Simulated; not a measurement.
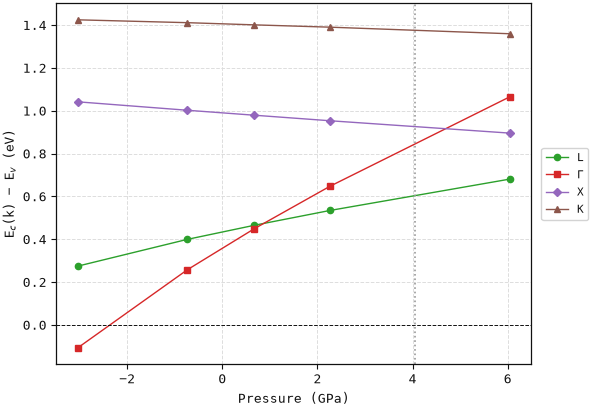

Lowest conduction level at each named k point, counted from the valence-band top at Γ. A negative value at Γ means that the s-like level, then filled, lies under the p-like triplet: the bands are inverted and there is no gap. One run is left out (dotted line).

System: diamond-type Ge, space group Fd-3m (No. 227), 2 atoms in the primitive cell. The cell is scaled uniformly. Method: r2SCAN, all-electron LAPW, no spin polarisation, no spin-orbit coupling, 8×8×8 k mesh.

| pressure | L (eV) | Γ (eV) | X (eV) | K (eV) | volume (Å³/atom) |
| --- | --- | --- | --- | --- | --- |
| −3.0 GPa | 0.27 | −0.11 | 1.04 | 1.42 | 24.00 |
| −0.7 GPa | 0.40 | 0.26 | 1.00 | 1.41 | 23.09 |
| 0.7 GPa | 0.47 | 0.45 | 0.98 | 1.40 | 22.64 |
| 2.3 GPa | 0.53 | 0.65 | 0.95 | 1.39 | 22.19 |
| 6.0 GPa | 0.68 | 1.06 | 0.90 | 1.36 | 21.28 |

**Estimate the values at 4.0 GPa.**

Fits through the other points give 0.61 eV at L (a parabola), 0.86 eV at Γ (a parabola), 0.93 eV at X (a straight line) and 1.38 eV at K (a straight line). The run itself gives 0.61, 0.85, 0.93 and 1.38 eV, within 0.01 eV of the estimates.

Spin-orbit coupling is left out, which matters for Ge. LDA, GGA and most meta-GGA functionals understate gaps. Measured Ge has an indirect gap, with the conduction bottom at L. Measured Ge has a positive gap at its own volume; this functional understates it.

Time and hardware: 6 timed runs behind this (r2SCAN single point; inputs of 2 atoms) took 21 to 25 s of wall time each (median 22 s), on one thread of Intel Xeon at 2.5 GHz (Skylake/Cascade Lake). Launch command: `dft run input.yaml --threads 1 --pin off --max-ram 3072MiB --backend cpu --events-out ev --progress --plain --runs-dir out`. The hosts were shared, and the program was a development build.
